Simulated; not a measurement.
**Ti: density, localisation and related maps**

The calculation's input:

```
crystal:
  lattice:
    - [2.8648004617, 0.0, 0.0]
    - [-1.4324002308, 2.4809899766, 0.0]
    - [0.0, 0.0, 4.5342933688]
  atoms:
    - { symbol: Ti, position: [0.2950453264, 0.6666666667, 0.25] }
    - { symbol: Ti, position: [0.7049546736, 0.3333333333, 0.75] }
basis:
  ecutwfc: 520.0
kpoints:
  mp_grid: { grid: [18, 18, 10] }
hamiltonian:
  xc: pbe
  pseudopotentials: { kind: paw, paw: { folder: soft_1 } }
scf:
  occupations: { method: gaussian, width: 0.15 }
output:
  forces: true
  stress: true
  eigenvalues: true
  write_density: true
  write_potential: true
  elf: true
  volumetric_format: npy
```

Command:

```sh
dft run input.yaml --threads 1 --pin off --max-ram 2048MiB --backend cpu --events-out ev --progress --plain --runs-dir out
```

Below, planes, directions and counts refer to the conventional cell (a = 2.86 Å, b = 4.53 Å, c = 2.86 Å, α = 90.00°, β = 120.00°, γ = 90.00°).

Space group P2₁/m; changed on purpose from its base cell (mode 4 frozen in at -0.113 Å, equal normal strain along x, y and z -0.0250); computed pressure about 9 GPa in this cell; computed without spin polarisation; PAW files of the earlier set (soft_1).

These are results of DFT PBE, scalar-relativistic, plane waves, PAW, not measurements.

Core electrons are frozen (PAW), and the valence fields are smoothed inside the atomic spheres.

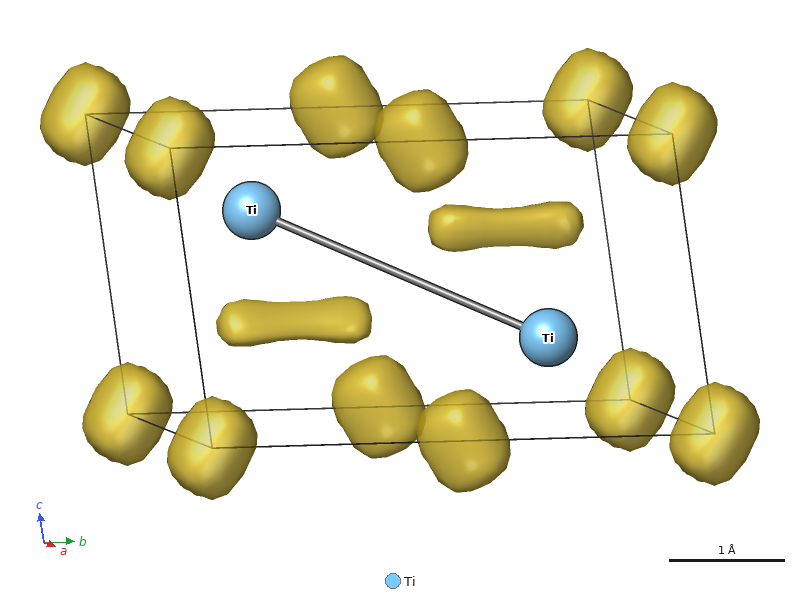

Figure 1. Isosurface of the ELF at 0.65 (yellow), seen slightly off an axis. Core shells and regions of very low density are left out. Sticks mark near contacts.

> Where are the electrons localised?

At this value the surface marks out four pockets between the atoms, centred on no nucleus (multi-centre or interstitial), counted in one cell of 2 atoms. Any copies at cell faces, edges or corners count once. There are no localised bonds or lone pairs at this value. Profiles from the grid: Ti–Ti (2.70 Å): the ELF is about 0.15 at the midpoint; no shared electron pair shows on this line. Ti–Ti (2.81 Å): the ELF is about 0.20 at the midpoint: no shared electron pair shows on this line.

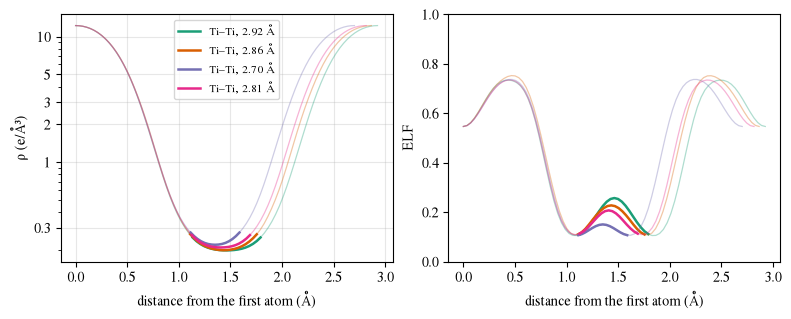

Figure 2. Valence pseudo-density and electron localisation function along straight lines between neighbouring atoms. Thin, pale parts lie inside the atomic spheres.

> Compare the contacts.

Ti–Ti (2.92 Å): the density is about 0.2 e/Å³ at the midpoint; the ELF is about 0.25 at the midpoint: no shared electron pair shows on this line.
Ti–Ti (2.86 Å): the density is about 0.2 e/Å³ at the midpoint; the ELF is about 0.25 at the midpoint: no localised pair shows between them.
Ti–Ti (2.70 Å): ρ at the midpoint is about 0.22 e/Å³; the ELF is about 0.15 at the midpoint (no shared electron pair shows on this line).
Ti–Ti (2.81 Å): ρ is about 0.21 e/Å³ halfway; the ELF is about 0.20 at the midpoint (no localised pair shows between them).

> Does the calculation make it a metal, or give it a gap?

It has no gap at the Fermi level at this level of theory.

Run time: the PBE single point behind this (2 atoms in its input) took 76 s of wall time on one thread of Arm Neoverse N1, with a peak memory of 0.78 GiB. The host was shared with other jobs. The program was a development build.
